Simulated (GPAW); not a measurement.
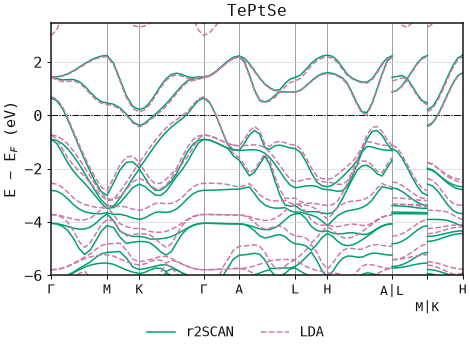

Band structures of TePtSe, space group P3m1, 3 atoms in the cell (a = 3.908 Å, c = 5.342 Å (hexagonal axes)), by two methods on the same cell. Each is counted from its own Fermi level.

Q: How do the methods compare?

A: Both give a metal. Levels within 1 eV of the Fermi level in either run differ by 0.09 eV on average and by 0.18 eV at most (between K and Γ). Filled levels 1 to 5 eV under it lie 0.26 eV deeper on average in r2SCAN than in LDA.

Settings. r2SCAN: GPAW PAW data sets (gpaw-data 1.2.1), no spin polarisation, no spin-orbit coupling, 6×6×4 k mesh, 600 eV cutoff, Fermi-Dirac smearing of 0.05 eV (GPAW 26.7.0). LDA: the program's PAW data sets (release 1.2.1) made for this functional, no spin polarisation, no spin-orbit coupling, 6×6×4 k mesh, 600 eV cutoff, Fermi-Dirac smearing of 0.05 eV (GPAW 26.7.0).

The cell is at −5 GPa in LDA and −0 GPa in r2SCAN. Spin-orbit coupling is left out, which matters for Pt, Te and Se. The k mesh is thin for a metal, so its Fermi level is uncertain. The cell comes from a database of computed structures, and whether it is the stable form of this composition wasn't checked. r2SCAN: the PAW data sets were made with another functional.

Wall-clock times with 3 atoms in the input: LDA band structure, 86 s; r2SCAN band structure, 4.1 min. They ran on one thread of Arm Neoverse V2. The times give a sense of scale, and aren't a controlled comparison. The hosts were shared with other jobs, which can slow a run.
